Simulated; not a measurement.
## Run report: BN, geometry relaxation

- system: BN (P1, 4 atoms in the cell)
- method: DFT PBEsol, scalar-relativistic, plane waves, PAW, no spin polarisation

The structure derives from a Materials Project entry. It belongs to a series of runs on one base structure; here: all B atoms moved 0.1 A in one direction; relaxed back. Figures and captions count atoms from 1; the log counts them from 0 in places.

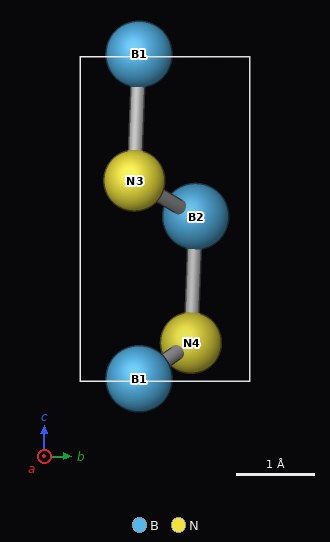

Fig. 1: The structure as given in the input (ball-and-stick view of the cell of the calculation, along the a axis; atoms are numbered from 1 in the order of the input).

**Summary**

| quantity | value |
| --- | --- |
| outcome | converged |
| space group (tolerance 0.01 Å) | P1 (1) → P6₃mc (186) |
| electrons treated | 16 |
| free energy | −1067.6053 eV |
| Fermi energy | 13.860 eV |
| gap on the k-point mesh | 4.96 eV |
| pressure | −0.03 GPa |
| final volume | 23.51 Å³ |
| largest force (length of the vector) at the end | under 0.001 eV/Å |
| final cell | a = 2.541 Å, b = 2.541 Å, c = 4.203 Å, α = 90.00°, β = 90.00°, γ = 120.00° |
| hardware | 1 thread of Intel Xeon @ 2.90GHz (Ice Lake), 64 GiB of memory available, shared host |
| wall time | 50 s |
| peak memory | 0.51 GiB |

**The input**
```yaml
crystal:
  lattice:
    - [2.5410113138, 0.0, 0.0]
    - [-1.2705056569, 2.2005803491, 0.0]
    - [0.0, 0.0, 4.2032955032]
  atoms:
    - { symbol: B, position: [0.6638250866, 0.3472507005, 1.0070344723] }
    - { symbol: B, position: [0.3304917533, 0.6805840338, 0.5070344723] }
    - { symbol: "N", position: [0.6695082467, 0.3194159662, 0.6179655277] }
    - { symbol: "N", position: [0.3361749134, 0.6527492995, 0.1179655277] }
basis:
  ecutwfc: 420
kpoints:
  mp_grid: { grid: [12, 12, 6] }
hamiltonian:
  xc: pbesol
scf:
  occupations: { method: gaussian, width: 0.05 }
output:
  forces: true
  stress: true
  eigenvalues: true
relax:
  adjacent_minimum: "off"
  f_tol: 0.01
  max_steps: 80
  cell: { stress_tol: 0.1 }
```

Run as:
```bash
dft run input.yaml --threads 1 --pin off --max-ram 2560MiB --backend cpu --events-out ev --progress --plain --runs-dir out
```

**Log**
```
Engine: dft, x86_64-unknown-linux-gnu
Pseudopotentials: kind: paw
Pseudopotential: B, paw, valence charge 3, recommended cutoff 420 eV (normal), B.paw
Pseudopotential: N, paw, valence charge 5, recommended cutoff 420 eV (normal), N.paw
Functional definition: PBEsol
  exchange = pbesol_x
  correlation = pbesol_c
Crystal: 4 atoms, lattice volume = 23.504 Å³
Basis set: ecut = 420 eV, 465 PW (Γ), exchange–correlation on 36×36×60 points (8 copies of the dense FFT grid, shifted against one another)
Bands: 12, of which v1, the nominal top of the filled ones, is band 8 counted from 1 (7 counted from 0)
Symmetry: 1 space group operations
Space group: P1 (ITA 1), of the structure as read, at distance tolerance 2.9e-5 Å
k-points: 436 of 864 (time reversal used)
Non-local potential: B, projectors of the file, l = 0: 2, l = 1: 2, l = 2: 1
Non-local potential: N, projectors of the file, l = 0: 2, l = 1: 2, l = 2: 1
PAW form: soft (Blöchl's): semilocal exchange-correlation on the pseudo side does not see the compensation charge
PAW frozen core: B, regenerated for the run's functional, and the local potential with it (the file was generated under x = pbe(κ = 0.804, μ = 0.2195149727645171), c = pbe(β = 0.06672455060314922))
PAW frozen core: N, regenerated for the run's functional, and the local potential with it (the file was generated under x = pbe(κ = 0.804, μ = 0.2195149727645171), c = pbe(β = 0.06672455060314922))
PAW one-centre angular grid: B, 110 points (default); XC on 64 Gauss nodes
PAW one-centre angular grid: N, 110 points (default); XC on 64 Gauss nodes
Initial density: superposition of atomic densities (neutral atoms: chi_scale 0, normalization atom), corrected by the library's trained network
Initial wavefunctions: pseudopotential atomic-orbital guess
Functional: x = pbesol(κ = 0.804, μ = 0.12345679012345678), c = pbesol(β = 0.046)
SCF iter   1: F=—  HF=-1067.354929 eV  |F-HF|=—  |Δ(HF+E_count)|=         —  Δρ=1.13e-2  dr2=2.26e-2  ethr=1.77e-3  ⟨swp⟩=5.6  Hψ=28081  notcnv=0
preconditioner: auto → none  [insulator: Δε(μ)=4.955 eV  Ē_g=17.409 eV  σ=0.050 eV  W_gap=1.00  n_scr=2 (ndim 8)  ℏωp=30.6 eV  f_vac=0.000  D(μ)=0.00/eV (n_scr^D=0)  ε∞_Penn≈4.1]
SCF iter   2: F=—  HF=-1067.348047 eV  |F-HF|=—  |Δ(HF+E_count)|=   6.88e-3  Δρ=3.12e-3  dr2=1.64e-3  ethr=1.41e-4  ⟨swp⟩=2.9  Hψ=13575  notcnv=0
SCF iter   3: F=—  HF=-1067.347590 eV  |F-HF|=—  |Δ(HF+E_count)|=   4.57e-4  Δρ=1.03e-3  dr2=1.46e-4  ethr=1.02e-5  ⟨swp⟩=2.3  Hψ=8468  notcnv=0
SCF iter   4: F=—  HF=-1067.347575 eV  |F-HF|=—  |Δ(HF+E_count)|=   1.52e-5  Δρ=1.40e-4  dr2=1.43e-6  ethr=9.10e-7  ⟨swp⟩=2.3  Hψ=8833  notcnv=0
SCF iter   5: F=—  HF=-1067.347556 eV  |F-HF|=—  |Δ(HF+E_count)|=   1.90e-5  Δρ=1.97e-5  dr2=7.69e-8  ethr=8.91e-9  ⟨swp⟩=2.4  Hψ=8904  notcnv=0
SCF iter   6: F=-1067.347556 eV  HF=-1067.347556 eV  |F-HF|=9.73e-9  |Δ(HF+E_count)|=   9.33e-9  Δρ=7.42e-6  dr2=1.25e-8  ethr=4.80e-10  ⟨swp⟩=2.7  Hψ=19094  notcnv=0
SCF 1 converged in 6 iterations: F = -1067.347556 eV  dr2 = 1.25e-8
  greatest PAW one-centre occupation: 0.787 electrons in one spin orbital (limit 2), on the N atom at site 3 (counted from 0), in its partial waves of l = 0
relax step   1: F+E_penalty+E_count = -1067.34755601 eV  Δ(F+E_penalty+E_count) = +0.000e0 eV  max|allowed force component| = 1.793e0 eV/Å  Δτ_max = 0.0000 Å  P = +3.836 GPa  Ω = 23.504 Å³  (6 SCF iters, dr2 threshold 1.00e-7 eV, accepted)
Crystal: 4 atoms, lattice volume = 23.608 Å³
Basis set: ecut = 420 eV, 471 PW (Γ), exchange–correlation on 36×36×60 points (8 copies of the dense FFT grid, shifted against one another)
Initial density: handed on by an earlier stage of this run
Initial wavefunctions: those handed on with the density
iter 1 solved again at ethr=5.05e-5 eV; its pass at ethr=3.10e-3 eV (dr2=8.07e-3 eV) is discarded
SCF iter   1: F=—  HF=-1067.499883 eV  |F-HF|=—  |Δ(HF+E_count)|=         —  Δρ=7.77e-3  dr2=7.95e-3  ethr=5.05e-5  ⟨swp⟩=1.0  Hψ=41817  notcnv=0
preconditioner: auto → none  [insulator: Δε(μ)=5.144 eV  Ē_g=17.474 eV  σ=0.050 eV  W_gap=1.00  n_scr=2 (ndim 8)  ℏωp=30.6 eV  f_vac=0.000  D(μ)=0.00/eV (n_scr^D=0)  ε∞_Penn≈4.1]
SCF iter   2: F=—  HF=-1067.497343 eV  |F-HF|=—  |Δ(HF+E_count)|=   2.54e-3  Δρ=3.05e-3  dr2=8.94e-4  ethr=4.97e-5  ⟨swp⟩=2.3  Hψ=8790  notcnv=0
SCF iter   3: F=—  HF=-1067.497200 eV  |F-HF|=—  |Δ(HF+E_count)|=   1.43e-4  Δρ=1.01e-3  dr2=1.25e-4  ethr=5.59e-6  ⟨swp⟩=2.4  Hψ=8461  notcnv=0
SCF iter   4: F=—  HF=-1067.497171 eV  |F-HF|=—  |Δ(HF+E_count)|=   2.91e-5  Δρ=2.89e-4  dr2=5.13e-6  ethr=7.79e-7  ⟨swp⟩=2.1  Hψ=8194  notcnv=0
SCF iter   5: F=-1067.497173 eV  HF=-1067.497172 eV  |F-HF|=1.39e-8  |Δ(HF+E_count)|=   1.14e-6  Δρ=2.23e-5  dr2=3.65e-8  ethr=2.50e-9  ⟨swp⟩=2.6  Hψ=20201  notcnv=0
SCF 2 converged in 5 iterations: F = -1067.497173 eV  dr2 = 3.65e-8
  greatest PAW one-centre occupation: 0.786 electrons in one spin orbital (limit 2), on the N atom at site 3 (counted from 0), in its partial waves of l = 0
relax step   2: F+E_penalty+E_count = -1067.49717251 eV  Δ(F+E_penalty+E_count) = -1.496e-1 eV  max|allowed force component| = 1.018e0 eV/Å  Δτ_max = 0.0236 Å  P = +0.327 GPa  Ω = 23.608 Å³  energy of the carried Pulay correction = -7.075e-4 eV  (5 SCF iters, dr2 threshold 4.00e-7 eV, accepted)
Crystal: 4 atoms, lattice volume = 23.514 Å³
iter 1 solved again at ethr=1.60e-4 eV; its pass at ethr=3.10e-3 eV (dr2=2.56e-2 eV) is discarded
SCF iter   1: F=—  HF=-1067.615201 eV  |F-HF|=—  |Δ(HF+E_count)|=         —  Δρ=1.33e-2  dr2=2.56e-2  ethr=1.60e-4  ⟨swp⟩=1.0  Hψ=43456  notcnv=0
preconditioner: auto → none  [insulator: Δε(μ)=4.936 eV  Ē_g=17.611 eV  σ=0.050 eV  W_gap=1.00  n_scr=2 (ndim 8)  ℏωp=30.6 eV  f_vac=0.000  D(μ)=0.00/eV (n_scr^D=0)  ε∞_Penn≈4.0]
SCF iter   2: F=—  HF=-1067.606034 eV  |F-HF|=—  |Δ(HF+E_count)|=   9.17e-3  Δρ=5.21e-3  dr2=3.21e-3  ethr=1.60e-4  ⟨swp⟩=3.0  Hψ=10143  notcnv=0
SCF iter   3: F=—  HF=-1067.605155 eV  |F-HF|=—  |Δ(HF+E_count)|=   8.80e-4  Δρ=6.61e-4  dr2=2.99e-5  ethr=2.00e-5  ⟨swp⟩=2.1  Hψ=8708  notcnv=0
SCF iter   4: F=—  HF=-1067.605167 eV  |F-HF|=—  |Δ(HF+E_count)|=   1.27e-5  Δρ=8.67e-5  dr2=1.14e-6  ethr=1.87e-7  ⟨swp⟩=2.0  Hψ=8413  notcnv=0
SCF iter   5: F=—  HF=-1067.605167 eV  |F-HF|=—  |Δ(HF+E_count)|=   7.82e-8  Δρ=4.65e-5  dr2=4.04e-7  ethr=2.50e-9  ⟨swp⟩=5.2  Hψ=25169  notcnv=0
SCF iter   6: F=-1067.605167 eV  HF=-1067.605167 eV  |F-HF|=4.91e-8  |Δ(HF+E_count)|=   1.02e-7  Δρ=1.87e-5  dr2=6.30e-8  ethr=2.50e-9  ⟨swp⟩=4.0  Hψ=15789  notcnv=0
SCF 3 converged in 6 iterations: F = -1067.605167 eV  dr2 = 6.30e-8
relax step   3: F+E_penalty+E_count = -1067.60516713 eV  Δ(F+E_penalty+E_count) = -1.080e-1 eV  max|allowed force component| = 2.509e-2 eV/Å  Δτ_max = 0.0270 Å  P = -0.167 GPa  Ω = 23.514 Å³  energy of the carried Pulay correction = -6.789e-5 eV  (6 SCF iters, dr2 threshold 4.00e-7 eV, accepted)
Crystal: 4 atoms, lattice volume = 23.505 Å³
iter 1 solved again at ethr=7.82e-8 eV; its pass at ethr=3.10e-3 eV (dr2=1.25e-5 eV) is discarded
SCF iter   1: F=—  HF=-1067.605272 eV  |F-HF|=—  |Δ(HF+E_count)|=         —  Δρ=3.01e-4  dr2=1.34e-5  ethr=7.82e-8  ⟨swp⟩=2.6  Hψ=36060  notcnv=0
preconditioner: auto → none  [insulator: Δε(μ)=4.964 eV  Ē_g=17.618 eV  σ=0.050 eV  W_gap=1.00  n_scr=2 (ndim 8)  ℏωp=30.6 eV  f_vac=0.000  D(μ)=0.00/eV (n_scr^D=0)  ε∞_Penn≈4.0]
SCF iter   2: F=—  HF=-1067.605272 eV  |F-HF|=—  |Δ(HF+E_count)|=   5.89e-8  Δρ=1.19e-4  dr2=1.70e-6  ethr=7.82e-8  ⟨swp⟩=2.4  Hψ=8802  notcnv=0
SCF iter   3: F=-1067.605271 eV  HF=-1067.605271 eV  |F-HF|=1.62e-7  |Δ(HF+E_count)|=   3.71e-7  Δρ=3.90e-5  dr2=2.41e-7  ethr=2.50e-9  ⟨swp⟩=5.1  Hψ=25229  notcnv=0
SCF 4 converged in 3 iterations: F = -1067.605271 eV  dr2 = 2.41e-7
  greatest PAW one-centre occupation: 0.786 electrons in one spin orbital (limit 2), on the N atom at site 2 (counted from 0), in its partial waves of l = 0
relax step   4: F+E_penalty+E_count = -1067.60527119 eV  Δ(F+E_penalty+E_count) = -1.041e-4 eV  max|allowed force component| = 2.916e-4 eV/Å  Δτ_max = 0.0006 Å  P = -0.038 GPa  Ω = 23.505 Å³  energy of the carried Pulay correction = -1.194e-5 eV  (3 SCF iters, dr2 threshold 4.00e-7 eV, accepted)
Initial wavefunctions: pseudopotential atomic-orbital guess (no wavefunctions were taken with the density)
iter 1 solved again at ethr=3.41e-8 eV; its pass at ethr=3.10e-3 eV (dr2=5.45e-6 eV) is discarded
SCF iter   1: F=—  HF=-1067.605282 eV  |F-HF|=—  |Δ(HF+E_count)|=         —  Δρ=3.89e-5  dr2=2.42e-7  ethr=3.41e-8  ⟨swp⟩=3.0  Hψ=43756  notcnv=0
preconditioner: auto → none  [insulator: Δε(μ)=4.965 eV  Ē_g=17.618 eV  σ=0.050 eV  W_gap=1.00  n_scr=2 (ndim 8)  ℏωp=30.6 eV  f_vac=0.000  D(μ)=0.00/eV (n_scr^D=0)  ε∞_Penn≈4.0]
SCF iter   2: F=—  HF=-1067.605287 eV  |F-HF|=—  |Δ(HF+E_count)|=   4.71e-6  Δρ=1.45e-5  dr2=2.53e-8  ethr=1.51e-9  ⟨swp⟩=2.0  Hψ=8602  notcnv=0
SCF iter   3: F=—  HF=-1067.605287 eV  |F-HF|=—  |Δ(HF+E_count)|=   3.70e-9  Δρ=6.68e-6  dr2=3.45e-9  ethr=1.58e-10  ⟨swp⟩=2.0  Hψ=7671  notcnv=0
SCF iter   4: F=—  HF=-1067.605287 eV  |F-HF|=—  |Δ(HF+E_count)|=   1.25e-9  Δρ=2.10e-6  dr2=1.06e-9  ethr=2.16e-11  ⟨swp⟩=2.6  Hψ=8037  notcnv=0
SCF iter   5: F=-1067.605287 eV  HF=-1067.605287 eV  |F-HF|=1.82e-12  |Δ(HF+E_count)|=  2.70e-10  Δρ=2.48e-7  dr2=7.22e-12  ethr=1.00e-12  ⟨swp⟩=3.0  Hψ=20860  notcnv=0
SCF 5 converged in 5 iterations: F = -1067.605287 eV  dr2 = 7.22e-12
relax step   5: F+E_penalty+E_count = -1067.60528715 eV  Δ(F+E_penalty+E_count) = -1.596e-5 eV  max|allowed force component| = 2.170e-4 eV/Å  Δτ_max = 0.0000 Å  P = -0.033 GPa  Ω = 23.505 Å³  stress off target by 4.39e-2 GPa  SCF on the basis re-selected at this cell (its energy is not comparable with the rows above)  (5 SCF iters)
```

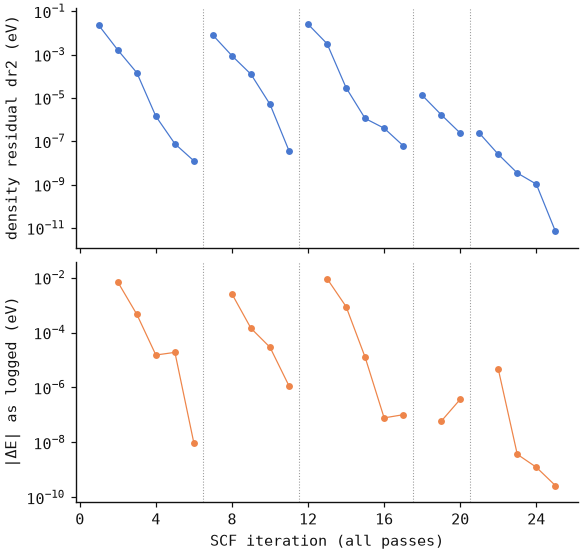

Fig. 2: Convergence of the self-consistent field: density residual dr2 and size of the energy change against the SCF iteration. The dotted lines part the SCF passes of the relaxation: geometry steps, rejected trials and re-solves on a re-selected basis. The 5 passes take 3 to 6 iterations each, 25 in all.

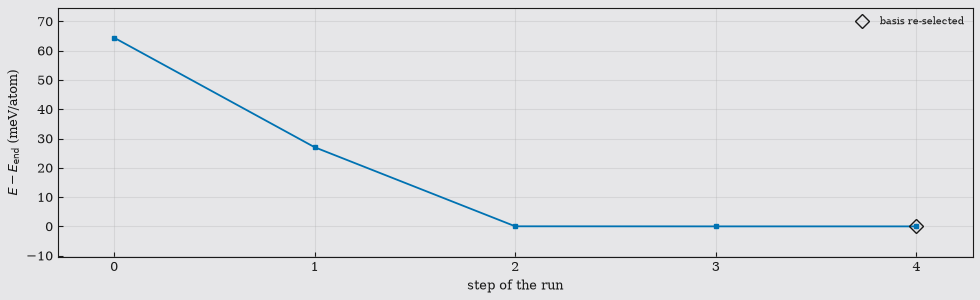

Fig. 3: Progress of the relaxation, step by step (the first geometry is step 0 here and step 1 in the log).

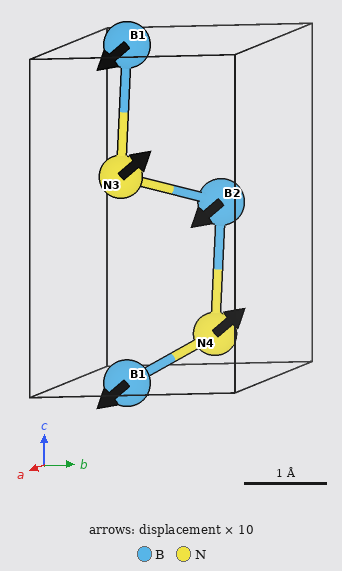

Fig. 4: The starting structure with the displacements as black arrows, magnified 10 times (ball-and-stick view of the cell of the calculation, seen slightly off an axis). The largest moves, 0.050 Å, are those of B1, B2, N3 and N4. By element the largest moves are N 0.050 Å, B 0.050 Å. The cell stays as it was. Among the contacts that change: B1–N4 1.470 → 1.559 Å, B2–N3 1.482 → 1.559 Å, B1–N3 1.637 → 1.574 Å. Among the angles that change: N3–B2–N3 115.1° → 109.2°, B2–N3–B2 115.1° → 109.2°, B1–N3–B2 104.2° → 109.8°. The space group (tolerance 0.01 Å) goes from P1 (No. 1) to P6_3mc (No. 186). The energy falls by 64.4 meV per atom in 3 geometry steps. Largest force component: 1.8 eV/Å at the start, 0.00022 eV/Å at the end. Pressure: 3.84 GPa at the start and −0.03 GPa at the end. A last SCF at the same geometry on a re-selected plane-wave basis shifts the energy by next to nothing (0.0 meV per atom). (Atoms are counted from 1 in the order of the input.)

```
basis re-selected at this cell: Δ(F+E_penalty+E_count) = -1.596e-5 eV, ΔP = +0.005 GPa vs the last step (what re-selecting the basis moved, of the pressure what is left beyond the Pulay correction that the steps carried, after the strain that the cell walked since its last selection, with what the two solves' SCF thresholds leave and, on support functions, any second-order correction that the steps lacked; it is no measure of the basis error at this ecutwfc). This SCF's stress stands 4.39e-2 GPa from its target on what of the cell is left free (relax.cell.stress_tol is 1.00e-1 GPa) and its largest allowed force component is 2.17e-4 eV/Å (relax.f_tol is 1.00e-2 eV/Å): within both
SCF converged after 5 iterations
Free energy (F): -1067.605287 eV
Harris-Foulkes:  -1067.605287 eV  (|F-HF|=1.82e-12)
Internal energy: -1067.605287 eV  (E = F + TS)
E sigma→0 (E₀):  -1067.605287 eV
Fermi energy:    13.859840 eV
--- Per-component energies (eV) ---
  E_band       = 52.726573
  E_kinetic    = 370.688629
  E_local      = -349.650342  (includes V_loc(G=0)·N_el)
  E_nonlocal   = 113.547225
  E_hartree    = 97.487833
  E_xc         = -185.552709
  E_vxc        = -231.653675  (∫ρ·V_xc dr)
  E_paw        = -397.147961  (= ΣΔE_a)
  E_vpaw       = -45.181112  (= ΣTr[D̂ρ^β])
  E_aug_tail   = 0.000199  (compensation charges beyond the density's cutoff)
  E_ewald      = -717.063780
  E_core_change = 0.085620  (= ΣΔE_core)
  E_smearing   = -0.000000  (= −TS)
  E_closure    = -0.000000  (closes the sum)
  Σ components = -1067.605287   (vs F -1067.605287, Δ=0.00e0)
--- Forces (eV/Å), atoms counted from 1 ---
  atom   1  B      0.00000752    -0.00000175    -0.00016462
  atom   2  B     -0.00000186    -0.00000527    -0.00020256
  atom   3  N      0.00000261     0.00000542     0.00015106
  atom   4  N     -0.00000831     0.00000164     0.00021731
  max |Σ_I F_I| component: 1.19e-6 eV/Å
--- Stress (GPa, compression-positive) ---
       -0.039980       0.003167       0.000142
        0.003167      -0.041270      -0.000161
        0.000142      -0.000161      -0.018943
  P = ⅓ Tr σ = -0.0334 GPa (-0.334 kbar)
--- Band table (eV; the first three rows and the last of 436) ---
  k-point 0: bands = ["-9.1140", "-4.8844", "0.3154", "9.2309", "9.2310", "11.0971", "11.3773", "11.3774", "19.7165", "19.7166", "19.9516", "20.9102"]
  k-point 1: bands = ["-8.9462", "-5.4710", "1.1984", "9.3494", "9.3495", "10.1922", "11.1988", "11.1989", "19.9162", "19.9163", "20.3127", "20.9019"]
  k-point 2: bands = ["-8.4484", "-6.5881", "3.1835", "8.0886", "9.6876", "9.6877", "10.7444", "10.7444", "20.4714", "20.4715", "20.7266", "20.8824"]
  k-point 435: bands = ["-4.1888", "-4.1888", "1.2399", "1.2400", "7.5623", "7.5623", "7.7637", "7.7637", "17.8443", "17.8443", "21.3537", "21.3537"]
--- Relaxed structure (4 steps of the walk, 4 accepted, 1 SCFs on fresh bases) ---
  F+E_penalty+E_count = -1067.60528715 eV   max|allowed force component| = 2.170e-4 eV/Å   (the final SCF, on the basis selected at the relaxed cell)
  cell:  # Å, volume = 23.5053 Å³
    - [2.541089544284052, -9.95119898764808e-6, -5.597942466544167e-7]
    - [-1.2705533901331476, 2.2006565770205895, 8.319455368029212e-7]
    - [-9.260016383637959e-7, 1.0544593906149219e-6, 4.203345387150847]
  atoms:
    - { symbol: B, position: [0.6666666659892162, 0.3333333930725079, 0.9997341012128826] }
    - { symbol: B, position: [0.33333331407379074, 0.6666666990916493, 0.4997343292120673] }
    - { symbol: N, position: [0.6666658866825023, 0.33333308715738624, 0.6252659474497146] }
    - { symbol: N, position: [0.33333413325449085, 0.6666668206784566, 0.1252656221253356] }
```

**Trajectory as extended XYZ (Å, eV, eV/Å), 5 frames, from step=1 to step=5**
```
4
Lattice="2.5410 0.0000 0.0000 -1.2705 2.2006 0.0000 0.0000 0.0000 4.2033" Properties=species:S:1:pos:R:3:forces:R:3 step=1 energy=-1067.34756 pressure_GPa=3.84
B     1.2456    0.7642    4.2329    1.6639  -1.6857  -1.4111
B    -0.0249    1.4977    2.1312    1.1622  -1.7896  -1.3968
N     1.2954    0.7029    2.5975   -1.1467   1.7928   1.3967
N     0.0249    1.4364    0.4958   -1.6794   1.6825   1.4112
4
Lattice="2.5301 0.0001 0.0172 -1.2650 2.1909 -0.0270 0.0284 -0.0351 4.2594" Properties=species:S:1:pos:R:3:forces:R:3 step=2 energy=-1067.49717 pressure_GPa=0.33
B     1.2795    0.7122    4.2759    0.9085  -0.9800  -0.7077
B     0.0006    1.4601    2.1316    0.7167  -1.0176  -0.7126
N     1.2978    0.6917    2.6505   -0.7237   1.0163   0.7121
N     0.0163    1.4389    0.5061   -0.9016   0.9813   0.7082
4
Lattice="2.5410 0.0001 -0.0002 -1.2704 2.2005 0.0003 -0.0003 0.0004 4.2053" Properties=species:S:1:pos:R:3:forces:R:3 step=3 energy=-1067.60517 pressure_GPa=-0.17
B     1.2699    0.7341    4.2047    0.0111  -0.0039  -0.0251
B     0.0000    1.4674    2.1021   -0.0022  -0.0070  -0.0223
N     1.2703    0.7337    2.6289    0.0009   0.0067   0.0247
N     0.0002    1.4670    0.5265   -0.0098   0.0042   0.0228
4
Lattice="2.5411 -0.0000 -0.0000 -1.2706 2.2007 0.0000 -0.0000 0.0000 4.2033" Properties=species:S:1:pos:R:3:forces:R:3 step=4 energy=-1067.60527 pressure_GPa=-0.04
B     1.2705    0.7335    4.2022    0.0000   0.0000  -0.0003
B     0.0000    1.4671    2.1006    0.0000   0.0000  -0.0001
N     1.2705    0.7335    2.6282    0.0000   0.0000   0.0003
N     0.0000    1.4671    0.5265    0.0000   0.0000   0.0001
4
Lattice="2.5411 -0.0000 -0.0000 -1.2706 2.2007 0.0000 -0.0000 0.0000 4.2033" Properties=species:S:1:pos:R:3:forces:R:3 step=5 energy=-1067.60529 pressure_GPa=-0.03
B     1.2705    0.7335    4.2022    0.0000   0.0000  -0.0002
B     0.0000    1.4671    2.1006    0.0000   0.0000  -0.0002
N     1.2705    0.7335    2.6282    0.0000   0.0000   0.0002
N     0.0000    1.4671    0.5265    0.0000   0.0000   0.0002
```
